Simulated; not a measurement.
**Band-structure calculation, with input and output: HfZn₂**

- system: HfZn₂ (Fd-3m, 6 atoms in the cell)
- method: DFT r2SCAN, scalar-relativistic, plane waves, PAW, no spin polarisation

The structure derives from an entry of the Crystallography Open Database.

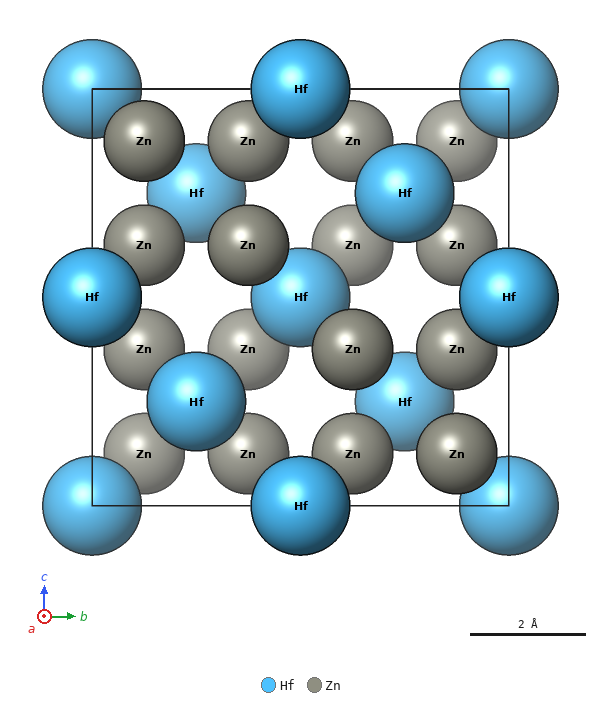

The structure (spheres-only view of the cell 4 times as large as that of the calculation, set on its symmetry axes, along the a axis). An atom can appear more than once, as a periodic image.

**The input**
```yaml
crystal:
  lattice:
    - [0.0, 3.6415856908, 3.6415856908]
    - [3.6415856908, 0.0, 3.6415856908]
    - [3.6415856908, 3.6415856908, 0.0]
  atoms:
    - { symbol: Hf, position: [0.5, 0.5, 0.5] }
    - { symbol: Hf, position: [0.75, 0.75, 0.75] }
    - { symbol: Zn, position: [0.125, 0.125, 0.125] }
    - { symbol: Zn, position: [0.625, 0.125, 0.125] }
    - { symbol: Zn, position: [0.125, 0.125, 0.625] }
    - { symbol: Zn, position: [0.125, 0.625, 0.125] }
basis:
  ecutwfc: 500
kpoints:
  mp_grid: { grid: [8, 8, 8] }
  band_path:
    path:
      - [[0.0, 0.0, 0.0], [0.5, 0.0, 0.5], [0.625, 0.25, 0.625]]
      - [[0.375, 0.375, 0.75], [0.0, 0.0, 0.0], [0.5, 0.5, 0.5], [0.5, 0.25, 0.75], [0.5, 0.0, 0.5]]
    npoints: 14
hamiltonian:
  xc: r2scan
scf:
  occupations: { method: gaussian, width: 0.1 }
  n_extra_bands: 15
output:
  forces: true
  stress: true
  eigenvalues: true
  populations: true
  dos: { projected: true, de: 0.02, nscf_kmesh: { grid: [12, 12, 12] } }
  bader: true
  write_density: true
  write_potential: true
  elf: true
  volumetric_format: npy
```

Launched with:
```bash
dft run input.yaml --threads 1 --pin off --max-ram 2560MiB --backend cpu --events-out ev --progress --plain --runs-dir out
```

**Log**
```
scf.n_extra_bands = 15 over 50 filled bands (N_el = 100.0): the run solves 65 bands
Engine: dft, x86_64-unknown-linux-gnu
Pseudopotentials: kind: paw
Pseudopotential: Hf, paw, valence charge 26, recommended cutoff 500 eV (meta_gga), Hf.paw
Pseudopotential: Zn, paw, valence charge 12, recommended cutoff 500 eV (meta_gga), Zn.paw
Functional definition: r2SCAN
  parameter k0 = 0.174
  parameter k1 = 0.065
  parameter a1 = 4.9479
  exchange = r2scan_x(k0 = k0, k1 = k1, a1 = a1)
  correlation = r2scan_c
Crystal: 6 atoms, lattice volume = 96.583 Å³
Basis set: ecut = 500 eV, 2445 PW (Γ), exchange–correlation on 160×160×160 points (64 copies of the dense FFT grid, shifted against one another)
Bands: 65, of which v1, the nominal top of the filled ones, is band 50 counted from 1 (49 counted from 0)
Symmetry: 48 space group operations
Space group: Fd-3m (ITA 227), of the structure as read, at distance tolerance 4.6e-5 Å
k-points: 29 of 512
Non-local potential: Hf, projectors of the file, l = 0: 3, l = 1: 2, l = 2: 2, l = 3: 3
Non-local potential: Zn, projectors of the file, l = 0: 2, l = 1: 2, l = 2: 3, l = 3: 1
PAW form: soft (Blöchl's): semilocal exchange-correlation on the pseudo side does not see the compensation charge
PAW frozen core: Hf, regenerated for the run's functional (the file was generated under x = pbe(κ = 0.804, μ = 0.2195149727645171), c = pbe(β = 0.06672455060314922))
PAW frozen core: Zn, regenerated for the run's functional (the file was generated under x = pbe(κ = 0.804, μ = 0.2195149727645171), c = pbe(β = 0.06672455060314922))
PAW one-centre angular grid: Hf, 974 points (default); XC on 160 Gauss nodes
PAW one-centre angular grid: Zn, 590 points (default); XC on 261 of its mesh's 2673 points in the sphere
Initial density: superposition of atomic densities (neutral atoms: chi_scale 0, normalization atom), corrected by the library's trained network
Initial wavefunctions: pseudopotential atomic-orbital guess
Functional: x = r2scan, c = r2scan; τ floored in thin density (d = 2e-4 eV/Å³)
SCF iter   1: F=—  HF=-44770.400677 eV  |F-HF|=—  |Δ(HF+E_count)|=         —  Δρ=2.01e-2  dr2=3.36e-1  dr2_τ=6.19e-2  ethr=1.77e-3  ⟨swp⟩=5.4  Hψ=6592  notcnv=0  defer=31
preconditioner: auto → Kerker (q_TF=auto, 2.744 Å⁻¹)  [metal: Δε(μ)=0.038 eV  Ē_g=16.632 eV  σ=0.100 eV  W_gap=0.21  n_scr=26 (ndim 8)  ℏωp=37.0 eV  f_vac=0.000  D(μ)=6.94/eV (n_scr^D=64)]
SCF iter   2: F=—  HF=-44770.358683 eV  |F-HF|=—  |Δ(HF+E_count)|=   4.20e-2  Δρ=3.69e-3  dr2=3.54e-2  dr2_τ=2.81e-3  ethr=3.36e-4  ⟨swp⟩=2.0  Hψ=3655  notcnv=0  defer=173
SCF iter   3: F=—  HF=-44770.347850 eV  |F-HF|=—  |Δ(HF+E_count)|=   1.08e-2  Δρ=4.36e-3  dr2=3.07e-2  dr2_τ=4.50e-4  ethr=3.54e-5  ⟨swp⟩=2.0  Hψ=2689  notcnv=0  defer=173
SCF iter   4: F=—  HF=-44770.344150 eV  |F-HF|=—  |Δ(HF+E_count)|=   3.70e-3  Δρ=1.37e-3  dr2=2.68e-3  dr2_τ=2.19e-4  ethr=3.07e-5  ⟨swp⟩=2.4  Hψ=2311  notcnv=0  defer=173
SCF iter   5: F=—  HF=-44770.343081 eV  |F-HF|=—  |Δ(HF+E_count)|=   1.07e-3  Δρ=6.79e-4  dr2=4.13e-4  dr2_τ=2.54e-5  ethr=2.68e-6  ⟨swp⟩=2.5  Hψ=3650  notcnv=0  defer=171
SCF iter   6: F=—  HF=-44770.343334 eV  |F-HF|=—  |Δ(HF+E_count)|=   2.53e-4  Δρ=2.05e-4  dr2=5.31e-5  dr2_τ=1.37e-6  ethr=4.13e-7  ⟨swp⟩=2.0  Hψ=2495  notcnv=0  defer=171
SCF iter   7: F=—  HF=-44770.343343 eV  |F-HF|=—  |Δ(HF+E_count)|=   9.38e-6  Δρ=6.31e-5  dr2=3.86e-6  dr2_τ=1.32e-7  ethr=5.31e-8  ⟨swp⟩=2.8  Hψ=3056  notcnv=0  defer=171
SCF iter   8: F=—  HF=-44770.343345 eV  |F-HF|=—  |Δ(HF+E_count)|=   2.13e-6  Δρ=1.43e-5  dr2=2.11e-7  dr2_τ=1.01e-8  ethr=3.86e-9  ⟨swp⟩=2.0  Hψ=3081  notcnv=0  defer=171
SCF iter   9: F=-44770.343345 eV  HF=-44770.343345 eV  |F-HF|=2.95e-9  |Δ(HF+E_count)|=   8.63e-8  Δρ=4.33e-6  dr2=1.58e-8  dr2_τ=6.31e-10  ethr=1.00e-10  ⟨swp⟩=13.6  Hψ=14267  notcnv=0
SCF 1 converged in 9 iterations: F = -44770.343345 eV  dr2 = 1.58e-8
  greatest PAW one-centre occupation: 0.998 electrons in one spin orbital (limit 2), on the Hf atom at site 1 (counted from 0), in its partial waves of l = 3
```

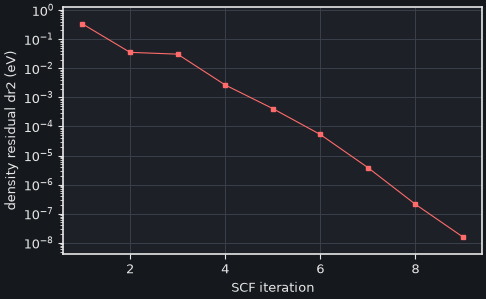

Convergence of the self-consistent field: density residual dr2 against the SCF iteration. The residual falls at every step.

```
NSCF: frozen V_eff on 86 k-points
NSCF: frozen V_eff on 72 k-points
SCF converged after 9 iterations
Free energy (F): -44770.343345 eV
Harris-Foulkes:  -44770.343345 eV  (|F-HF|=2.95e-9)
Internal energy: -44770.306864 eV  (E = F + TS)
E sigma→0 (E₀):  -44770.325105 eV
Entropy (-TS):   -0.036481 eV (-6.080 meV/atom)
Fermi energy:    15.855964 eV
--- Per-component energies (eV) ---
  E_band       = 270.427827
  E_kinetic    = 1371.175471
  E_local      = -16116.264188  (includes V_loc(G=0)·N_el)
  E_nonlocal   = -54.461087
  E_hartree    = 7294.264363
  E_xc         = -1068.685631
  E_vxc        = -811.358750  (∫ρ·V_xc dr)
  E_paw        = -21275.849472  (= ΣΔE_a)
  E_vpaw       = 1250.541926  (= ΣTr[D̂ρ^β])
  E_aug_tail   = -0.000216  (compensation charges beyond the density's cutoff)
  E_vtau       = 42.269710  (kinetic-family band-sum trace: ∫τ·v_τ [+ j·A + Jᵃ·Aᵃ] dr)
  E_ewald      = -14920.398672
  E_core_change = -0.087431  (= ΣΔE_core)
  E_smearing   = -0.036481  (= −TS)
  E_closure    = 0.000000  (closes the sum)
  Σ components = -44770.343345   (vs F -44770.343345, Δ=0.00e0)
--- Forces (eV/Å), atoms counted from 1 ---
  atom   1  Hf    -0.00000000     0.00000000     0.00000000
  atom   2  Hf    -0.00000000     0.00000000     0.00000000
  atom   3  Zn     0.00000000    -0.00000000     0.00000000
  atom   4  Zn     0.00000000     0.00000000    -0.00000000
  atom   5  Zn     0.00000000    -0.00000000    -0.00000000
  atom   6  Zn     0.00000000    -0.00000000     0.00000000
  max |Σ_I F_I| component: 2.78e-17 eV/Å
--- Stress (GPa, compression-positive) ---
       -0.018964       0.000000       0.000000
        0.000000      -0.018964       0.000000
       -0.000000      -0.000000      -0.018964
  P = ⅓ Tr σ = -0.0190 GPa (-0.190 kbar)
--- Band table (eV; the first three rows and the last of 29) ---
  k-point 0: bands = ["-47.7632", "-47.7167", "-15.8631", "-15.8631", "-15.8631", "-15.6262", "-15.6262", "-15.6262", "3.7950", "3.8055", "3.8055", "3.8055", "3.8080", "3.8080", "3.8080", "3.8296", "3.8296", "3.8296", "3.8397", "3.8397", "3.8397", "3.8468", "5.6810", "7.4428", "7.7226", "7.7226", "7.7226", "8.0356", "8.0356", "8.2306", "8.2306", "8.2306", "8.8603", "8.8603", "8.8603", "8.8624", "8.8624", "8.8624", "8.8852", "8.8852", "9.3258", "9.3258", "9.3258", "13.7042", "13.8964", "13.8964", "13.9593", "13.9593", "13.9593", "14.7935", "14.7935", "14.7935", "18.6687", "20.1465", "20.1465", "20.1465", "20.3988", "20.3988", "22.8635", "22.8635", "22.8635", "23.3582", "23.3582", "23.3582", "24.5026"]
  k-point 1: bands = ["-47.7619", "-47.7180", "-15.8672", "-15.8672", "-15.8624", "-15.6280", "-15.6221", "-15.6221", "3.7960", "3.8036", "3.8036", "3.8054", "3.8082", "3.8112", "3.8112", "3.8282", "3.8282", "3.8294", "3.8394", "3.8394", "3.8397", "3.8459", "5.8307", "7.4928", "7.7367", "7.7521", "7.7521", "8.0519", "8.0519", "8.2165", "8.2476", "8.2476", "8.8122", "8.8330", "8.8330", "8.8580", "8.8580", "8.8590", "8.8784", "8.8784", "9.2585", "9.2585", "9.3258", "12.7157", "13.7020", "13.7259", "13.7259", "14.0661", "14.0661", "15.0527", "15.0527", "15.6919", "19.1163", "20.2100", "20.2194", "20.2194", "20.2972", "20.2972", "21.6570", "22.1107", "22.1107", "23.7617", "23.7617", "23.9053", "25.8637"]
  k-point 2: bands = ["-47.7583", "-47.7216", "-15.8765", "-15.8765", "-15.8613", "-15.6317", "-15.6127", "-15.6127", "3.7981", "3.8032", "3.8032", "3.8053", "3.8092", "3.8150", "3.8150", "3.8254", "3.8254", "3.8286", "3.8378", "3.8378", "3.8397", "3.8438", "6.2455", "7.6384", "7.7814", "7.8265", "7.8265", "8.1040", "8.1040", "8.1881", "8.3023", "8.3023", "8.6732", "8.7445", "8.7445", "8.8433", "8.8433", "8.8557", "8.8729", "8.8729", "9.0854", "9.0854", "9.3258", "11.2467", "13.4663", "13.4663", "13.4852", "14.3999", "14.3999", "15.4463", "15.4463", "16.4546", "19.5438", "19.9437", "19.9437", "20.0827", "20.5265", "20.5265", "21.2695", "21.2695", "22.0151", "23.9709", "23.9709", "24.3403", "26.4767"]
  k-point 28: bands = ["-47.7399", "-47.7399", "-15.9168", "-15.9168", "-15.7473", "-15.7473", "-15.5745", "-15.5745", "3.8025", "3.8025", "3.8091", "3.8091", "3.8144", "3.8144", "3.8196", "3.8196", "3.8273", "3.8273", "3.8307", "3.8307", "3.8380", "3.8380", "7.6930", "7.6930", "8.0168", "8.0168", "8.1943", "8.1943", "8.2315", "8.2315", "8.4631", "8.4631", "8.5096", "8.5096", "8.6248", "8.6248", "8.7701", "8.7701", "8.8074", "8.8074", "8.9126", "8.9126", "9.4797", "9.4797", "11.4032", "11.4032", "14.9144", "14.9144", "15.7555", "15.7555", "16.8231", "16.8231", "18.3008", "18.3008", "18.8871", "18.8871", "21.6048", "21.6048", "22.0716", "22.0716", "23.7474", "23.7474", "24.7410", "24.7410", "26.6384"]
--- Löwdin populations: 6 sites ---
  site symbol       q [e]
     0     Hf     26.7121
     1     Hf     26.7121
     2     Zn     11.1003
     3     Zn     11.1003
     4     Zn     11.1003
     5     Zn     11.1003
  spilling = 0.021746 (of n_electrons = 100.000000)
--- Bader charges: 6 sites ---
  site symbol  charge [e]  shift [e]
     0     Hf      1.1359     0.0000
     1     Hf      1.1359     0.0000
     2     Zn     -0.5679     0.0000
     3     Zn     -0.5679     0.0000
     4     Zn     -0.5679     0.0000
     5     Zn     -0.5679     0.0000
  estimated error of the sums over rays = 7.4e-4 e
```

**File bader_charges.tsv**
```
# site	symbol	x_ang	y_ang	z_ang	partial_charge_e	electrons	volume_ang3	relative_density_drop	shared_charge_e	partial_wave_shift_e
# quadrature_error_electrons = 7.4e-4
0	Hf	3.6416	3.6416	3.6416	1.13587	70.86413	16.65	-	1.13587	0.00000
1	Hf	5.4624	5.4624	5.4624	1.13586	70.86414	16.65	-	1.13586	0.00000
2	Zn	0.9104	0.9104	0.9104	-0.56793	30.56793	15.82	-	-0.56793	0.00000
3	Zn	0.9104	2.7312	2.7312	-0.56793	30.56793	15.82	-	-0.56793	0.00000
4	Zn	2.7312	2.7312	0.9104	-0.56794	30.56794	15.82	-	-0.56794	0.00000
5	Zn	2.7312	0.9104	2.7312	-0.56794	30.56794	15.82	-	-0.56794	0.00000
```

**File populations.tsv**
```
# site	symbol	l	j	q
# orbitals = lowdin
# n_electrons = 100.000000
# spilling = 0.021746
0	Hf	0_5S	-	1.976953
0	Hf	0_6S	-	1.062805
0	Hf	1_5P	-	5.989645
0	Hf	2_5D	-	3.685741
0	Hf	3_4F	-	13.996960
1	Hf	0_5S	-	1.976953
1	Hf	0_6S	-	1.062805
1	Hf	1_5P	-	5.989645
1	Hf	2_5D	-	3.685741
1	Hf	3_4F	-	13.996960
2	Zn	0_4S	-	1.160699
2	Zn	2_3D	-	9.939593
3	Zn	0_4S	-	1.160699
3	Zn	2_3D	-	9.939593
4	Zn	0_4S	-	1.160699
4	Zn	2_3D	-	9.939593
5	Zn	0_4S	-	1.160699
5	Zn	2_3D	-	9.939593
```

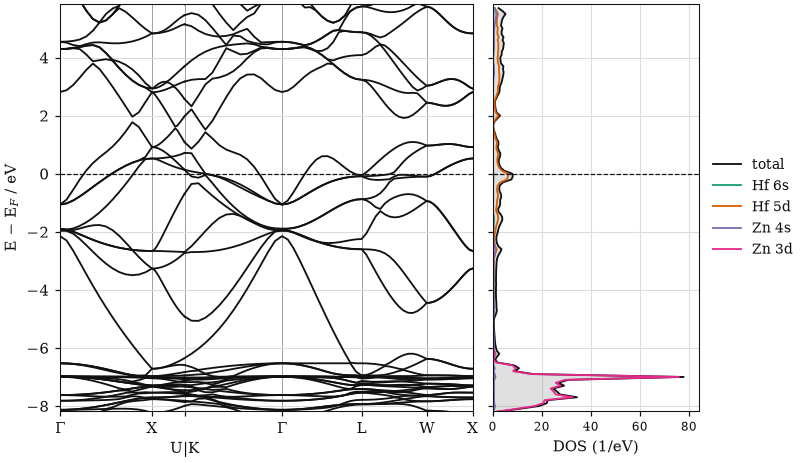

Band structure along Γ–X–U|K–Γ–L–W–X and density of states (projected on Löwdin-orthogonalised atomic shells), with energies from the Fermi level. Bands cross the Fermi level: a metal at this level of theory.

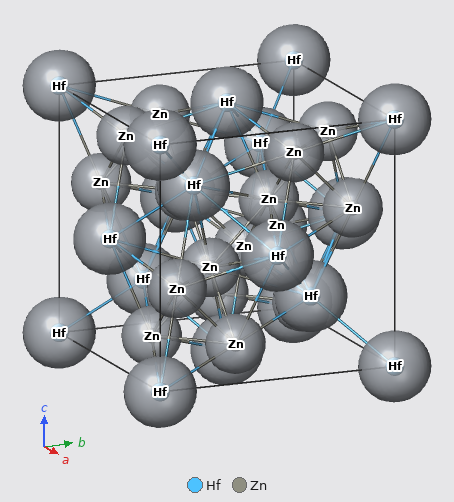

Isosurface of the valence electron density at 0.6 e/Å³ (grey), seen slightly off an axis. Sticks mark near contacts. The outline is the cell set on symmetry axes. At this value the density breaks into separate islands; it holds about 80 % of the electrons treated as valence (semicore included). It is pinched off along the Zn–Zn (2.57 Å), Hf–Zn (3.02 Å) and Hf–Hf (3.15 Å) contacts. On the grid the lowest density along these lines, outside the cores, is 0.25 e/Å³ (Zn–Zn, 2.57 Å), 0.19 e/Å³ (Hf–Zn, 3.02 Å) and 0.2 e/Å³ (Hf–Hf, 3.15 Å). In a PAW calculation such maps are meaningful between the atoms, not at the nuclei.

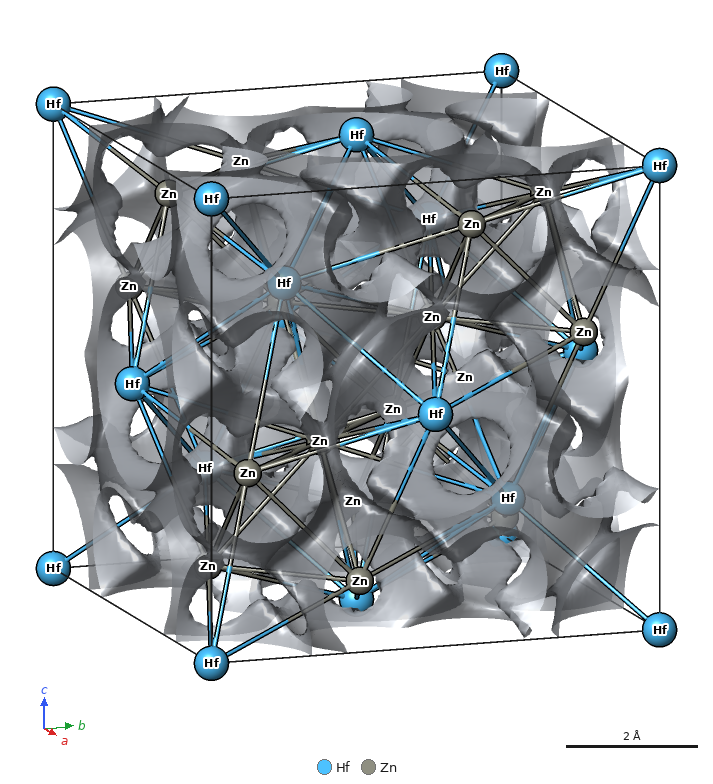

Isosurface of the ELF at 0.4 (grey), seen slightly off an axis. Core shells and regions of very low density are left out. Sticks mark near contacts. The outline is the cell set on symmetry axes. Along the contacts the grid gives the following. Zn–Zn (2.57 Å): the ELF is about 0.30 at the midpoint; no shared electron pair. Hf–Zn (3.02 Å): the ELF is about 0.30 at the midpoint; no localised pair between them.

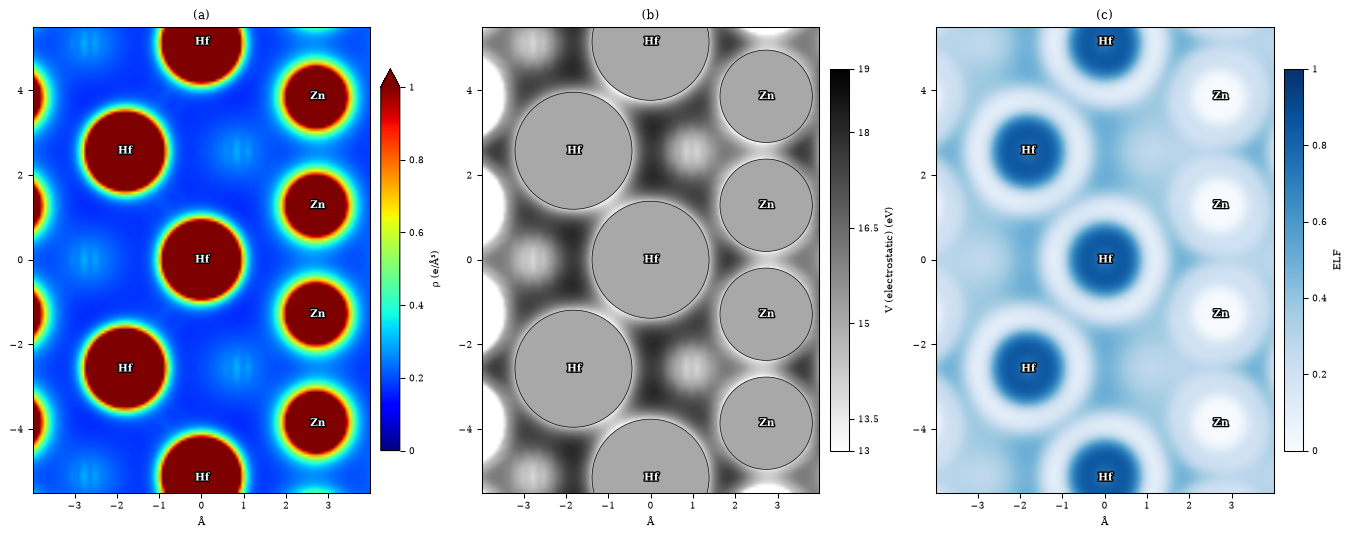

(a) valence pseudo-density; (b) electrostatic potential energy of an electron; (c) ELF on the (110) plane of the conventional cell. Grey discs, where drawn, cover atomic cores. Atoms in the plane: Hf and Zn. Zn–Zn (2.57 Å): the density is about 0.26 e/Å³ at the midpoint; the ELF is about 0.30 at the midpoint; no shared electron pair. Hf–Zn (3.02 Å): the density is about 0.19 e/Å³ at the midpoint; the ELF is about 0.30 at the midpoint (no shared electron pair). Hf–Hf (3.15 Å): the density is about 0.2 e/Å³ at the midpoint; the ELF is about 0.30 at the midpoint; no shared electron pair. Away from the nuclei the density in this plane falls to 0.17 e/Å³ at its lowest. The strong features right at Hf lie inside the PAW spheres (semicore, d or f shells) and say nothing about bonding. Outside the cores the potential energy rises away from the atoms and is highest about 1.6 Å from the nearest atoms; outside the discs it spans about 5 eV, and its zero is arbitrary.

**Key numbers**

- outcome: converged
- space group (tolerance 0.01 Å): Fd-3m (227)
- electrons treated: 100
- free energy: −44770.3433 eV
- Fermi energy: 15.856 eV
- gap on the k-point mesh: none (metallic)
- pressure: −0.02 GPa
- largest force (length of the vector): under 0.001 eV/Å
- hardware: 1 thread of AMD EPYC (Zen 5), 16 GiB of memory available, shared host
- wall time: 43 s
- peak memory: 0.88 GiB

**Remarks**

Spin–orbit coupling is left out, which matters for Hf.
